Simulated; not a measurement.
## Run report: Ba2HN, band-structure calculation

Ba2HN (R-3m, 4 atoms in the cell), computed with DFT with PBE, PAW plane waves, no spin polarisation.

The structure derives from an entry of the Crystallography Open Database.

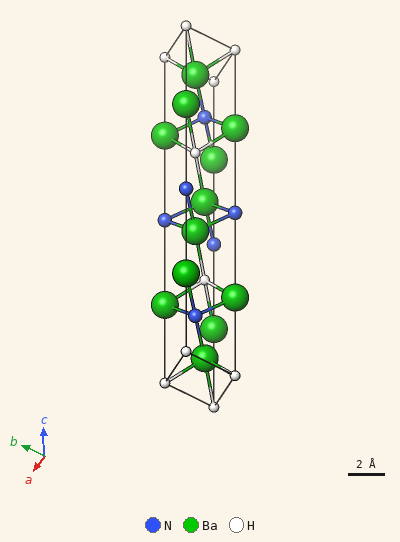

*The input geometry (ball-and-stick view of the cell 3 times as large as that of the calculation, set on its symmetry axes, seen at an oblique angle).*

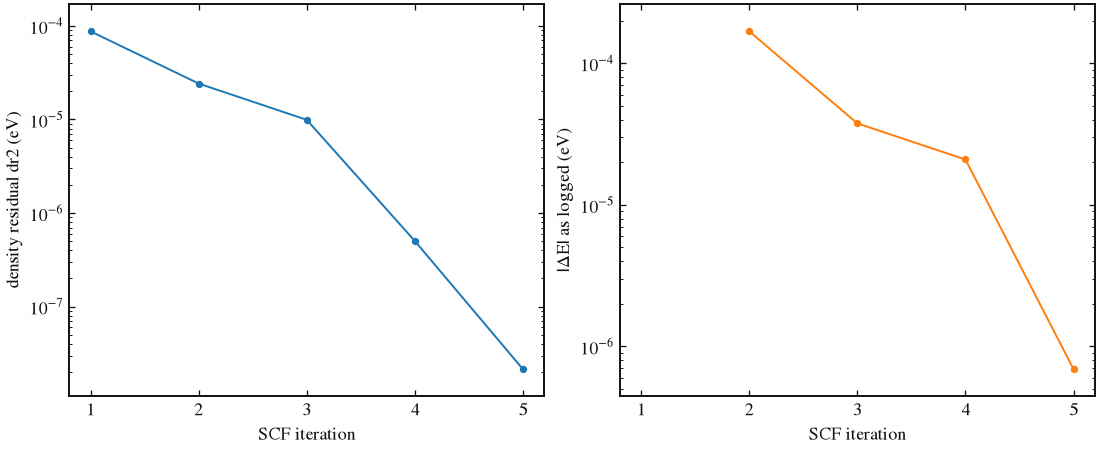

*Convergence of the self-consistent field: density residual dr2 and size of the energy change against the SCF iteration.*

The residual falls at every step.

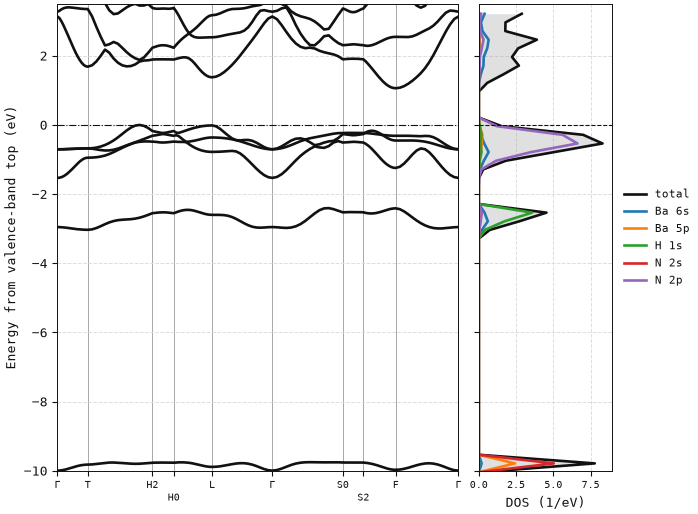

*Band structure along Γ–T–H2–H0–L–Γ–S0–S2–F–Γ and density of states (projected on Löwdin-orthogonalised atomic shells), with energies from the valence-band top.*

There is a gap of 1.06 eV on this path, indirect, from between T and H2 to F.

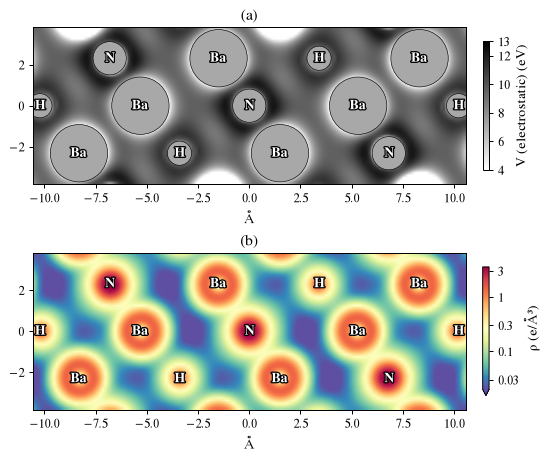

*(a) electrostatic potential (local pseudopotential plus Hartree) felt by an electron; (b) valence pseudo-density on the (110) plane of the conventional cell. Grey discs, where drawn, cover atomic cores.*

The section cuts through N, Ba and H sites. Ba–N (2.76 Å): ρ is about 0.25 e/Å³ halfway. Ba–H (3.00 Å): ρ is about 0.13 e/Å³ halfway, with its minimum of 0.09 e/Å³ about 1.8 Å from Ba. Away from the nuclei the density in this plane falls to 0.01 e/Å³ at its lowest. Outside the cores the potential energy rises away from the atoms and is highest about 1.2 Å from the nearest atoms; outside the discs it spans about 8 eV, and its zero is arbitrary. The plotted fields are those of the smooth pseudo-waves, so they aren't physical inside the PAW spheres.

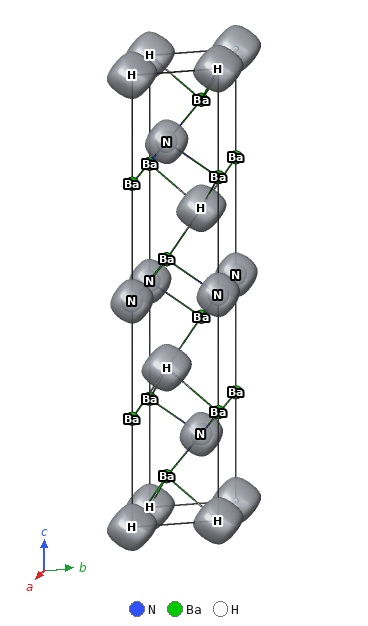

*Isosurface of the ELF at 0.75 (grey), seen slightly off an axis. Core shells and regions of very low density are left out. Sticks mark near contacts. The outline is the cell set on symmetry axes.*

Values along some short contacts: Ba–N (2.76 Å): the ELF is about 0.15 at the midpoint. Ba–H (3.00 Å): the ELF climbs to about 1 towards the hydrogen, as it does in any bond to H.

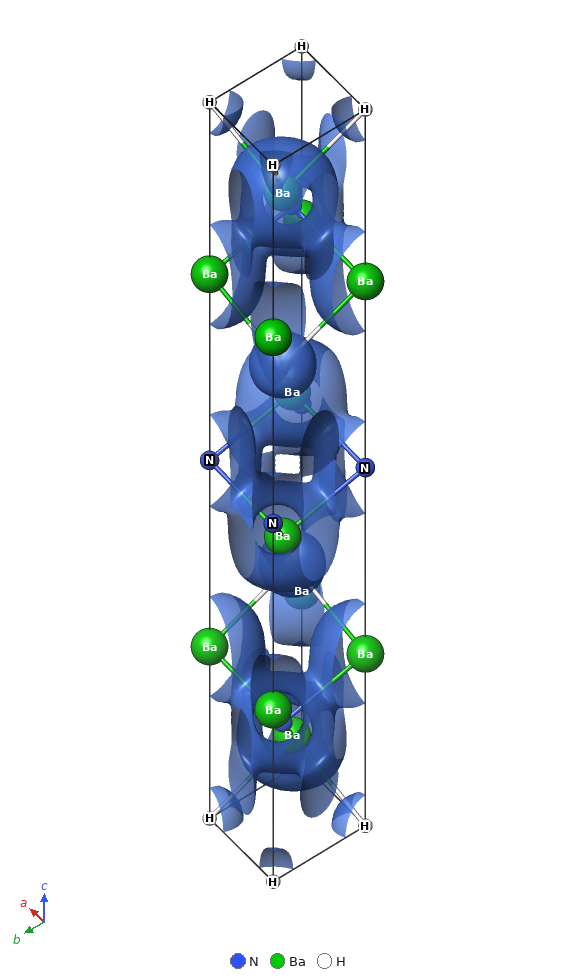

*Isosurface of the valence pseudo-density at 0.15 e/Å³ (blue), seen at an oblique angle. Sticks mark near contacts. The outline is the cell set on symmetry axes.*

At this value the density is joined into sheets; it holds about 85 % of the electrons treated as valence (semicore included). It is pinched off along the Ba–H (3.00 Å) contacts. On the grid the lowest density along these lines, outside the cores, is 0.24 e/Å³ (Ba–N, 2.76 Å) and 0.09 e/Å³ (Ba–H, 3.00 Å).

These pictures come from the run below.

## The input
```yaml
crystal:
  lattice:
    - [4.014276, 0.0, 0.0]
    - [-2.007138, 3.476467, 0.0]
    - [0.0, -2.317641, 6.811108]
  atoms:
    - { symbol: "N", position: [0.5, 1.0, 0.5] }
    - { symbol: Ba, position: [0.24004, 0.48008, 0.72012] }
    - { symbol: Ba, position: [0.75996, 0.51992, 0.27988] }
    - { symbol: H, position: [0.0, 0.0, 0.0] }
  symmetry: { tolerance: 0.0003 }
kpoints:
  mp_grid: { grid: [8, 8, 8], shift: [0, 0, 0] }
  band_path:
    path:
      - [0.0, 0.0, 0.0]
      - [0.0, 0.0, 0.5]
      - [0.62807117, -0.31403558, 0.5]
      - [0.68596442, -0.37192883, 0.18596442]
      - [0.5, 0.0, 0.0]
      - [0.0, 0.0, 0.0]
      - [0.68596442, -0.34298221, 0.0]
      - [0.65701779, -0.34298221, 0.34298221]
      - [0.5, -0.5, 0.5]
      - [0.0, 0.0, 0.0]
    npoints: 15
magnetization:
  spin_polarized: false
scf:
  occupations: { method: fermi_dirac }
  lower_state_search: "off"
  max_iter: 200
hamiltonian:
  pseudopotentials: { kind: paw }
  xc: pbe
basis:
  ecutwfc: 420
  fft_grid_basis: typed
output:
  forces: true
  stress: true
  eigenvalues: true
  bader: true
  populations: true
  elf: true
  write_potential: true
  volumetric_format: npy
  dos:
    e_range: [-12, 8]
    de: 0.05
    projected: { site_lists: { Ba: [Ba], H: [H], "N": ["N"] } }
  write_density: true
checkpoint:
  read: saved_state
```

Run as:
```bash
dft run input.yaml --threads 1 --pin off --max-ram 2560MiB --backend cpu --events-out ev --progress --plain --runs-dir out
```

## What the program printed
```
Warning: crystal.lattice misses the space group found at crystal.symmetry.tolerance 3.0e-4 in a digit that the deck types, which is why this is a warning: making the lattice exact moves one of its numbers by a whole unit of that number's last typed decimal, or more. The operation that it misses by the most changes a squared length by the fraction 1.37e-6. The run uses the lattice that is a stretch of the typed one, with no rotation, onto the one that keeps every operation to a double's rounding (on a very oblique basis the stretch itself rounds by more); the deck's lattice vector that moved farthest moved by 1.49e-6 Å. To run the lattice as typed, set crystal.symmetry.tolerance under 1.36e-6, the least fraction by which an operation that the lattice misses changes a squared length (the same key also sets how far an atom may lie from its image, so lowering it can lose operations that the atoms keep only within it), or set crystal.symmetry.detect: false (a key that needs symmetry detection or time reversal refuses this as the deck is read). crystal.lattice made exact, in Å and degrees: [[4.014277158279017, 0.0, 0.0], [-2.0071385791395087, 3.4764659969011094, -9.357537826198733e-7], [0.0, -2.317642164601004, 6.811108623836596]]. Pasted over the deck's crystal.lattice, beside positions in fractional coordinates, it runs the same cell (given as lengths and angles, that cell in the form's own orientation, a rigid turn of the misfit's size from the one run here, for which a checkpoint.post_process_only pass over this run's state can be refused: where this run relaxes nothing, give such a pass this deck's own crystal.lattice, as typed; behind a relaxation, as crystal.lattice, the state's own cell, identity.cell in its checkpoint.json), and a matrix so pasted ends this notice, except on a very skew basis of the lattice, where the rounding of the pasted numbers themselves can read as a misfit: the cell is then moved again, and that move is told again. The lattice as run is in this notice's lattice.as_run_ang field (Run.prep()["deck_notices"] in Python, the deck_notice line of an events file, deck_notices of dft run --dry-run=json, or deck_notices in record.json in the deck's checkpoint.write directory).
Warning: checkpoint.read: basis.xc_grid differs: saved 1, current 2 (points along each axis for each point of the dense box; where the key is left out runs that use forces, runs that use the stress, dielectric runs by a finite field, finite-displacement phonons, runs of phonons.displacement_patterns under a GGA or a meta-GGA, phonons by method: dfpt, dielectric runs by the response, runs on support functions, runs on PAW files under a meta-GGA or a hybrid on one, runs at kind: all_electron or under a hybrid on a GGA, runs under a text's formulas of a gradient, and runs on PAW files that evaluate rPW86 or Becke's exchange or LYP's correlation can take a finer level, which can go by the root key accuracy; a number is taken as typed: the saved number, typed, holds this deck to the state's level, where the deck is accepted there); the SCF iterates at this deck's level from the saved density; a trajectory continued from that state goes on on another energy surface; basis.xc_grid: 1, typed and accepted, keeps it on the saved one
Engine: dft, aarch64-unknown-linux-gnu
Pseudopotentials: kind: paw
Pseudopotential: N, paw, valence charge 5, recommended cutoff 420 eV (normal), N.paw
Pseudopotential: Ba, paw, valence charge 10, recommended cutoff 420 eV (normal), Ba.paw
Pseudopotential: H, paw, valence charge 1, recommended cutoff 420 eV (normal), H.paw
Functional definition: PBE
  parameter kappa = 0.804
  parameter beta = 0.06672455060314922
  exchange = pbe_x(kappa = kappa, mu = beta*pi^2/3)
  correlation = pbe_c(beta = beta)
Crystal: 4 atoms, lattice volume = 95.052 Å³
Basis set: ecut = 420 eV, 1859 PW (Γ), exchange–correlation on 54×54×100 points (8 copies of the dense FFT grid, shifted against one another)
Bands: 17, of which v1, the nominal top of the filled ones, is band 13 counted from 1 (12 counted from 0)
Symmetry: 12 space group operations
Space group: R-3m (ITA 166), of the structure as read, at distance tolerance 1.4e-3 Å
k-points: 65 of 512
Non-local potential: N, projectors of the file, l = 0: 2, l = 1: 2, l = 2: 1
Non-local potential: Ba, projectors of the file, l = 0: 3, l = 1: 2, l = 2: 2, l = 3: 2
Non-local potential: H, projectors of the file, l = 0: 2, l = 1: 1
PAW form: soft (Blöchl's): semilocal exchange-correlation on the pseudo side does not see the compensation charge
PAW one-centre angular grid: N, 110 points (default); XC on 64 Gauss nodes
PAW one-centre angular grid: Ba, 194 points (default); XC on 64 Gauss nodes
PAW one-centre angular grid: H, 110 points (default); XC on 64 Gauss nodes
Initial density: read from a saved state, or passed on in memory by an earlier SCF of this step, an earlier step, the calling program or the single point that the run made first
Initial wavefunctions: pseudopotential atomic-orbital guess
Functional: x = pbe(κ = 0.804, μ = 0.2195149727645171), c = pbe(β = 0.06672455060314922)
iter 1 solved again at ethr=3.24e-6 eV; its pass at ethr=3.10e-3 eV (dr2=8.42e-4 eV) is discarded
SCF iter   1: F=—  HF=-12300.987691 eV  |F-HF|=—  |Δ(HF+E_count)|=         —  Δρ=3.15e-4  dr2=8.74e-5  ethr=3.24e-6  ⟨swp⟩=2.0  Hψ=8929  notcnv=0
preconditioner: auto → Resta (q_TF=auto, 2.198 Å⁻¹)  ε∞=3.7  [insulator: Δε(μ)=1.064 eV  Ē_g=10.921 eV  σ=0.100 eV  W_gap=0.99  n_scr=22 (ndim 8)  ℏωp=17.9 eV  f_vac=0.000  D(μ)=0.01/eV (n_scr^D=0)  ε∞_Penn≈3.7]
SCF iter   2: F=—  HF=-12300.987859 eV  |F-HF|=—  |Δ(HF+E_count)|=   1.68e-4  Δρ=1.85e-4  dr2=2.42e-5  ethr=3.36e-7  ⟨swp⟩=2.2  Hψ=1456  notcnv=0
SCF iter   3: F=—  HF=-12300.987896 eV  |F-HF|=—  |Δ(HF+E_count)|=   3.76e-5  Δρ=9.98e-5  dr2=9.91e-6  ethr=9.29e-8  ⟨swp⟩=2.0  Hψ=1430  notcnv=0
SCF iter   4: F=—  HF=-12300.987917 eV  |F-HF|=—  |Δ(HF+E_count)|=   2.09e-5  Δρ=2.19e-5  dr2=5.03e-7  ethr=3.81e-8  ⟨swp⟩=2.8  Hψ=1860  notcnv=0
SCF iter   5: F=-12300.987918 eV  HF=-12300.987918 eV  |F-HF|=4.43e-8  |Δ(HF+E_count)|=   6.91e-7  Δρ=4.17e-6  dr2=2.15e-8  ethr=3.85e-10  ⟨swp⟩=10.8  Hψ=9114  notcnv=0
SCF 1 converged in 5 iterations: F = -12300.987918 eV  dr2 = 2.15e-8
  greatest PAW one-centre occupation: 0.956 electrons in one spin orbital (limit 2), on the Ba atom at site 2 (counted from 0), in its partial waves of l = 0
NSCF: frozen V_eff on 136 k-points
SCF converged after 5 iterations
Free energy (F): -12300.987918 eV
Harris-Foulkes:  -12300.987918 eV  (|F-HF|=4.43e-8)
Internal energy: -12300.986891 eV  (E = F + TS)
E sigma→0 (E₀):  -12300.987404 eV
Entropy (-TS):   -0.001027 eV (-0.257 meV/atom)
Fermi energy:    8.515540 eV
--- Per-component energies (eV) ---
  E_band       = -77.359350
  E_kinetic    = 479.897539
  E_local      = -896.801889  (includes V_loc(G=0)·N_el)
  E_nonlocal   = 161.575274
  E_hartree    = 314.841127
  E_xc         = -406.808105
  E_vxc        = -361.351743  (∫ρ·V_xc dr)
  E_paw        = -10578.771143  (= ΣΔE_a)
  E_vpaw       = -90.356840  (= ΣTr[D̂ρ^β])
  E_aug_tail   = -0.001008  (compensation charges beyond the density's cutoff)
  E_ewald      = -1374.918684
  E_smearing   = -0.001027  (= −TS)
  E_closure    = 0.000000  (closes the sum)
  Σ components = -12300.987918   (vs F -12300.987918, Δ=0.00e0)
--- Forces (eV/Å), atoms counted from 1 ---
  atom   1  N      0.00000000     0.00000000     0.00000000
  atom   2  Ba    -0.00000000    -0.00000001    -0.02025875
  atom   3  Ba     0.00000000     0.00000001     0.02025875
  atom   4  H      0.00000000     0.00000000     0.00000000
  max |Σ_I F_I| component: 4.63e-18 eV/Å
--- Stress (GPa, compression-positive) ---
        0.465029       0.000000       0.000000
        0.000000       0.465029       0.000000
        0.000000       0.000000       0.831727
  P = ⅓ Tr σ = 0.5873 GPa (5.873 kbar)
--- Band table (eV; the first three rows and the last of 65) ---
  k-point 0: bands = ["-19.0647", "-18.8847", "-5.5901", "-3.8500", "-3.8500", "-3.7610", "-3.7224", "-3.7224", "-2.0939", "4.9482", "6.3697", "7.1963", "7.1963", "11.0353", "11.1741", "11.4548", "11.4548"]
  k-point 1: bands = ["-19.0617", "-18.8880", "-5.5661", "-3.8473", "-3.8473", "-3.8148", "-3.7252", "-3.7252", "-2.0650", "4.9340", "6.4451", "7.2001", "7.2001", "10.6863", "11.2891", "11.4824", "11.4824"]
  k-point 2: bands = ["-19.0537", "-18.8965", "-5.5033", "-3.9443", "-3.8403", "-3.8403", "-3.7326", "-3.7326", "-2.0005", "4.9041", "6.6376", "7.2093", "7.2093", "10.1835", "11.2923", "11.5426", "11.5426"]
  k-point 64: bands = ["-18.8582", "-18.8413", "-5.5136", "-4.7122", "-4.5950", "-4.3474", "-4.0246", "-3.9792", "-1.8585", "5.4453", "7.4021", "7.4126", "7.7442", "9.8532", "10.4896", "10.6636", "11.8822"]
--- Löwdin populations: 4 sites ---
  site symbol       q [e]
     0      N      6.6933
     1     Ba      8.4339
     2     Ba      8.4339
     3      H      1.6373
  spilling = 0.030827 (of n_electrons = 26.000000)
--- Bader charges: 4 sites ---
  site symbol  charge [e]  shift [e]
     0      N     -1.7562     0.0000
     1     Ba      1.2524     0.0000
     2     Ba      1.2524     0.0000
     3      H     -0.7486     0.0000
  estimated error of the sums over rays = 1.7e-4 e
```

## Summary

| quantity | value |
| --- | --- |
| outcome | converged |
| space group (tolerance 0.01 Å) | R-3m (166) |
| electrons treated | 26 |
| free energy | −12300.9879 eV |
| Fermi energy | 8.516 eV |
| pressure | 0.59 GPa |
| electronic character | gap of 1.06 eV |
| largest force (length of the vector) | 0.020 eV/Å |
| hardware | 1 thread of Arm Neoverse V1, 24 GiB of memory available, shared host |
| wall time | 30 s |
| peak memory | 0.41 GiB |

## Remarks

Warnings of the run: the structure was made exactly symmetric.
